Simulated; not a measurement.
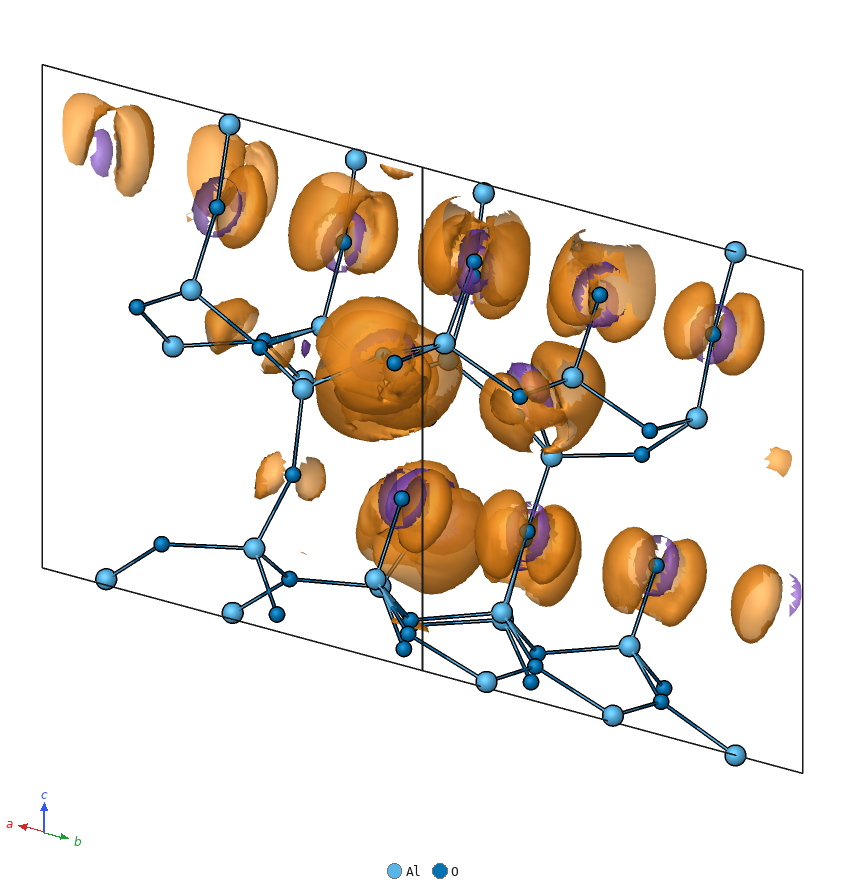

Figure. An aluminium vacancy in Al2O3 (60-site supercell, charge −2 at the neutral defect's positions). Change of density from the neutral defect, for each electron added, positive where density is gained: orange surfaces at +0.004 and purple ones at −0.004 1/Å³, in the supercell (defect at the centre) seen along [110] (the regions close to the nuclei are left out). Cores are masked to 0.8 Å (Al) and 0.6 Å (O).

Host space group Pnnm; k mesh 2×2×1, Gaussian smearing of 0.05 eV; spin-polarised; the charge is compensated by a uniform background, with no correction for the cell's size. The whole host distorts in the relaxation (its database cell isn't a minimum at this level), so more than the defect changes. The host cell comes from a database of computed structures, not from a measurement. Periodic copies of the defect are only 9.4 Å apart, so its states may overlap. The defect started at one place with small seeded moments; other sites and spin states weren't tried.

These are results of DFT PBE, scalar-relativistic, plane waves, PAW, not measurements.

In a PAW calculation such maps are meaningful between the atoms, not at the nuclei.

> Where does the charge come from or go?

The map is the change of the whole density, so it holds the host's screening as well as the carrier: about 30 % of it stands above the even share that like atoms far from the site hold, and about 30 % lies on the four atoms within 2.3 Å of the site, out of 59. The largest shares are on one O atom 1.6 Å from the site (10 %), one O atom 1.9 Å from the site (10 %), two O atoms 2.2 Å from the site (10 % together) and one O atom 4.5 Å from the site (under 10 %).
Shares are sums over atomic cells sized by the Bader volumes.
The moment goes from 3.0 to 1.0 μB.
The neutral cell has no gap at its Fermi level: its highest electrons sit in a partly filled band, so moments needn't be whole; PBE's narrow gaps, its spreading of carriers and the small cell can add to this.

Cost: 4 timed runs behind this (inputs of 59 to 60 atoms) needed 7.3 s to 6 min of wall time each, on 4 threads of Intel Xeon Platinum 8488C (Sapphire Rapids). Launch command: `dft run input.yaml --threads 4 --pin off --max-ram 10240MiB --backend cpu --events-out ev --progress --plain --runs-dir out`. The machines were shared with other jobs. The program was a development build.
